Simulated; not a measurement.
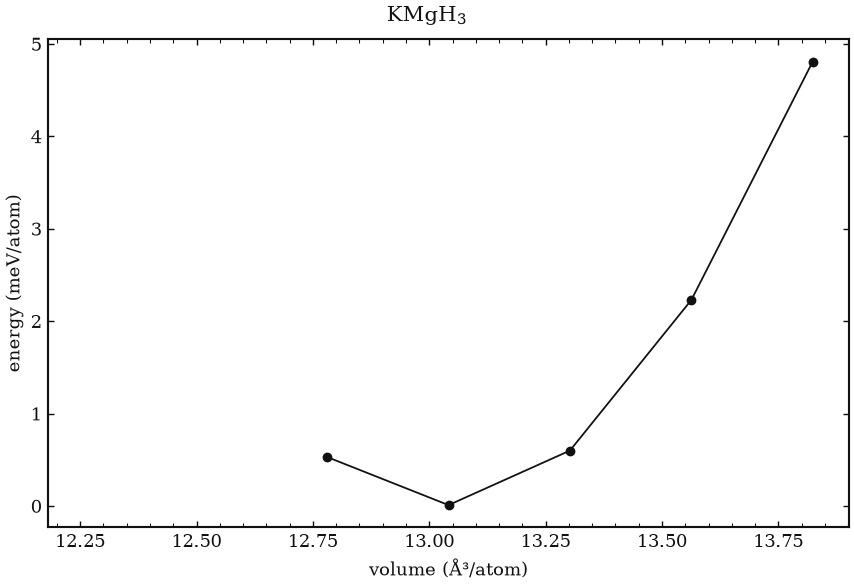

The picture above shows the energy against volume for KMgH₃, space group Pm-3m (No. 221).

Cell as given: a = 4.025 Å, b = 4.025 Å, c = 4.025 Å, α = 90.00°, β = 90.00°, γ = 90.00°; 5 atoms.

Method: plane-wave DFT, no spin polarisation; energies at scaled volumes of the given cell, shape and fractions fixed, counted from the fit's minimum, third-order Birch-Murnaghan fit. Level: PBE.

- k mesh: 7×7×7
- occupations: Fermi–Dirac
- smearing width: 0.05 eV
- potentials: built-in PAW
- wave cutoff: 420 eV
- density cutoff: 1680 eV

The points at volume 12.26 Å³/atom and 12.52 Å³/atom are left out of the plot. What values does the calculation give there?

```json
{"volume (Å³/atom)": "12.26", "energy (meV/atom)": "5.41"}
{"volume (Å³/atom)": "12.52", "energy (meV/atom)": "2.28"}
```

Cost: the PBE equation of state behind this (5 atoms in its input) took 10 s of wall time on 2 threads of Arm Neoverse N1. The host was shared, so the time is rough. The program was a development build.
